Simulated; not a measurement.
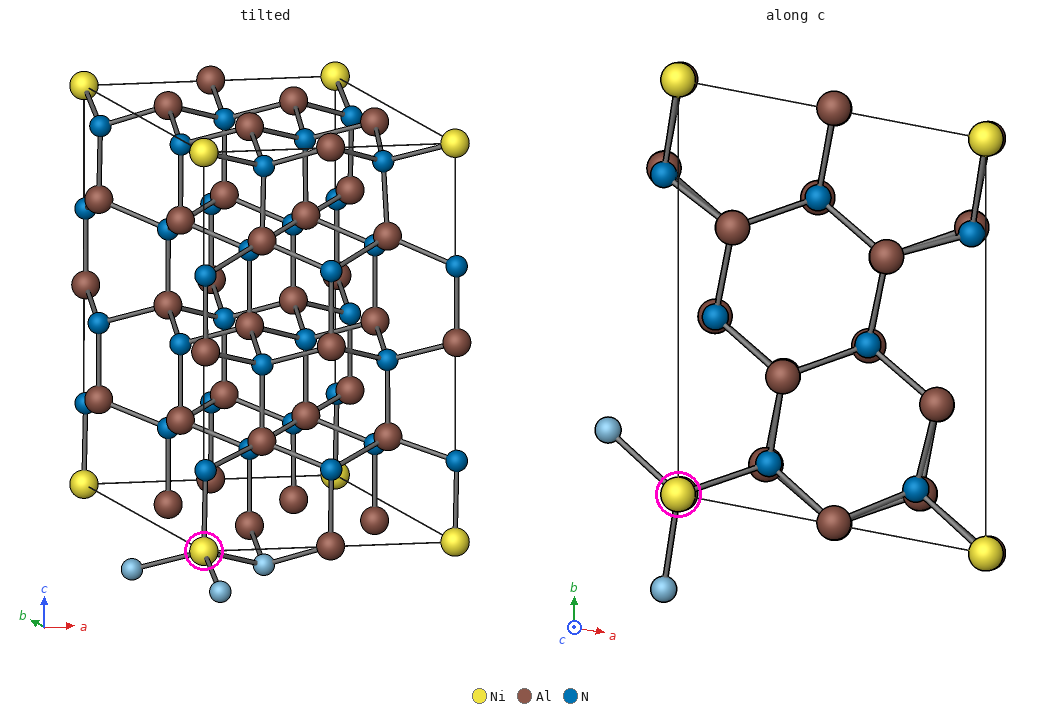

The figure gives a ball-and-stick picture of the atoms, viewed slightly off an axis and along the c axis. Lines trace the edges of the cell (the run's own, in a reduced setting). The neighbours of the ringed atom that lie outside the box are added in fainter colours.

Unit-cell dimensions: a = 6.23 Å, b = 8.24 Å, c = 9.96 Å, α = 90.00°, β = 90.00°, γ = 100.89°.

The composition is Al$_{23}$NiN$_{24}$.

Which atoms are bonded to Al?

Answer. Each Al has four N in a tetrahedral arrangement at about 1.8 to 1.9 Å.

Give the element and the coordination of the marked atom.

Answer. It is the only nickel atom in the cell, bonded to four N in a tetrahedral arrangement at about 2.0 Å.

Is the bonded network molecular, chain-like, layered or three-dimensional?

Answer. The bonds build a three-dimensional framework.

It goes back to a structure as deposited in the Crystallography Open Database, repeated into a supercell with a point defect put in. The atoms were relaxed in a fixed cell with the program, DFT, PBE, plane-wave PAW, scalar-relativistic.

Timing: the run behind this (48 atoms in its input) took 5.4 min of wall time on 4 threads of Intel Xeon 6975P-C (Granite Rapids), with a peak memory of 3.1 GiB. The host was shared, so the time is rough. The program was a development build.
